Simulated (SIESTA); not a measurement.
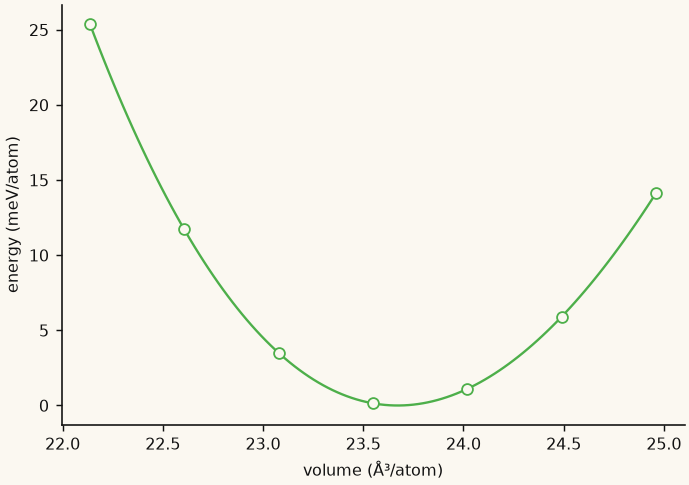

The picture above shows the energy against volume for HgS, space group P3_221 (No. 154).

Cell as given: a = 4.145 Å, b = 4.145 Å, c = 9.496 Å, α = 90.00°, β = 90.00°, γ = 120.00°; 6 atoms.

Method: DFT in numerical atomic orbitals with pseudopotentials, no spin polarisation; energies at scaled volumes of the given cell, shape and fractions fixed, counted from the fit's minimum, third-order Birch-Murnaghan fit (SIESTA 5.4.2). Level: PBEsol.

```tsv
setting	value
k mesh	8×8×3
occupations	Fermi–Dirac
smearing width	0.05 eV
potentials	PseudoDojo 0.4 standard, converted to PSML, two zetas on semicore shells
program settings	basis DZP, mesh cutoff 800 Ry
```

Q: What equilibrium volume and bulk modulus follow from the curve?

A: A third-order Birch–Murnaghan fit gives V0 = 23.67 Å³/atom, B0 = 71.6 GPa and B′ = 4.9.

Note: mulliken charges of long orbitals; short basis over semicore shells; spin-orbit coupling left out, heavy elements; valence orbitals made in semicore potential; the atomic fractions, and in a volume scan the shape, are frozen while scaling, which makes layered, chain and framework solids too stiff.

The PBEsol equation of state behind this (6 atoms in its input) took 3.8 min of wall time on one thread of AMD EPYC 9R45 (Zen 5). The host was shared with other jobs.
